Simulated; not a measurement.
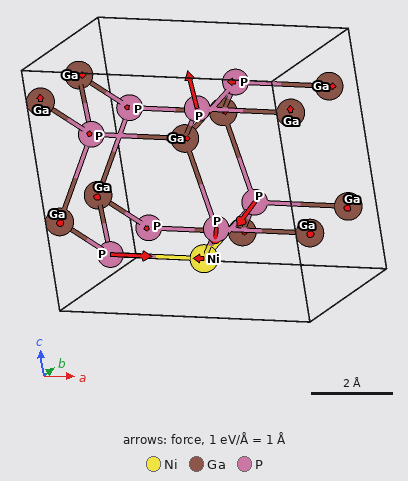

Starting geometry of a defect cell of composition Ga7NiP8 (coarse preliminary run) with the computed forces as red arrows. A ball-and-stick model of the cell of the calculation, seen slightly off an axis.

Case: Ni on a Ga site (b), charge +0, atoms relaxed at the host's cell.

Level of theory: DFT PBE, scalar-relativistic, plane waves, PAW.

Input file:
```yaml
crystal:
  lattice:
    - [0.0, 0.0, -6.3938254072]
    - [3.8810974672, -6.7222580023, 0.0]
    - [-7.7621949344, 0.0, 0.0]
  atoms:
    - { symbol: Ni, position: [0.5000496605, 0.3333333333, 0.1666666667], spin: 2.0 }
    - { symbol: Ga, position: [0.5000496605, 0.8333333333, 0.1666666667] }
    - { symbol: Ga, position: [0.5000496605, 0.3333333333, 0.6666666667] }
    - { symbol: Ga, position: [0.5000496605, 0.8333333333, 0.6666666667] }
    - { symbol: Ga, position: [4.96605e-05, 0.1666666667, 0.3333333333] }
    - { symbol: Ga, position: [4.96605e-05, 0.6666666667, 0.3333333333] }
    - { symbol: Ga, position: [4.96605e-05, 0.1666666667, 0.8333333333] }
    - { symbol: Ga, position: [4.96605e-05, 0.6666666667, 0.8333333333] }
    - { symbol: P, position: [0.1259503395, 0.3333333333, 0.1666666667] }
    - { symbol: P, position: [0.1259503395, 0.8333333333, 0.1666666667] }
    - { symbol: P, position: [0.1259503395, 0.3333333333, 0.6666666667] }
    - { symbol: P, position: [0.1259503395, 0.8333333333, 0.6666666667] }
    - { symbol: P, position: [0.6259503395, 0.1666666667, 0.3333333333] }
    - { symbol: P, position: [0.6259503395, 0.6666666667, 0.3333333333] }
    - { symbol: P, position: [0.6259503395, 0.1666666667, 0.8333333333] }
    - { symbol: P, position: [0.6259503395, 0.6666666667, 0.8333333333] }
  host:
    lattice:
      - [3.8810974672, 0.0, 0.0]
      - [-1.9405487336, 3.3611290012, 0.0]
      - [0.0, 0.0, 6.3938254072]
    atoms:
      - { symbol: Ga, position: [0.6666666667, 0.3333333333, 0.4999503395] }
      - { symbol: Ga, position: [0.3333333333, 0.6666666667, -4.96605e-05] }
      - { symbol: P, position: [0.6666666667, 0.3333333333, 0.8740496605] }
      - { symbol: P, position: [0.3333333333, 0.6666666667, 0.3740496605] }
basis:
  ecutwfc: 420
  xc_grid: 2
kpoints:
  mp_grid: { grid: [1, 1, 1], shift: [0.0, 0.0, 0.0] }
hamiltonian:
  xc: pbe
scf:
  occupations: { method: gaussian, width: 0.01 }
output:
  forces: true
  stress: false
  eigenvalues: true
  populations: true
  charged_corrections:
    defect_position: [0.50004966, 0.33333333, 0.16666667]
    epsilon: [[12.175, 0.0, 0.0], [0.0, 12.175, 0.0], [0.0, 0.0, 12.9624]]
magnetization:
  spin_polarized: true
relax:
  adjacent_minimum: "off"
  f_tol: 0.025
  max_steps: 45
```

Run as
```bash
dft run input.yaml --threads 4 --pin off --max-ram 8192MiB --backend cpu --events-out ev --progress --plain --runs-dir out
```

What follows when this structure is relaxed?

It isn't relaxed: the largest force vector, on P9, is 1.09 eV/Å. The atoms end up moving mostly along the starting forces (cosine between the two patterns 0.98). The atom that moves furthest is P9 (0.14 Å along +a). Largest moves by element: P 0.14 Å, Ga 0.04 Å, Ni 0.02 Å. The cell stays as it was. Near-neighbour distances that change, for instance: Ni1–P9 2.392 → 2.231 Å, Ni1–P13 2.381 → 2.279 Å, Ga2–P10 2.392 → 2.432 Å, Ga2–P13 2.381 → 2.412 Å. Among the angles between lasting bonds that change: P13–Ga3–P15 109.2° → 114.7°, Ga5–P9–Ga6 109.2° → 105.1°, Ni1–P9–Ga5 109.8° → 113.6°. After 3 geometry steps the energy has fallen by 0.283 eV per cell of the calculation. Largest force component: 1.1 eV/Å at the start, 0.012 eV/Å at the end.

Limits of the set-up: the periodic images lie only 6.4 Å apart, so the values are limited by the cell's size.

The PBE relaxation behind this (16 atoms in its input) took 9.2 s (wall time) on 4 threads of Arm Neoverse V1, with a peak memory of 0.59 GiB. The machine was shared with other jobs. The program was a development build.
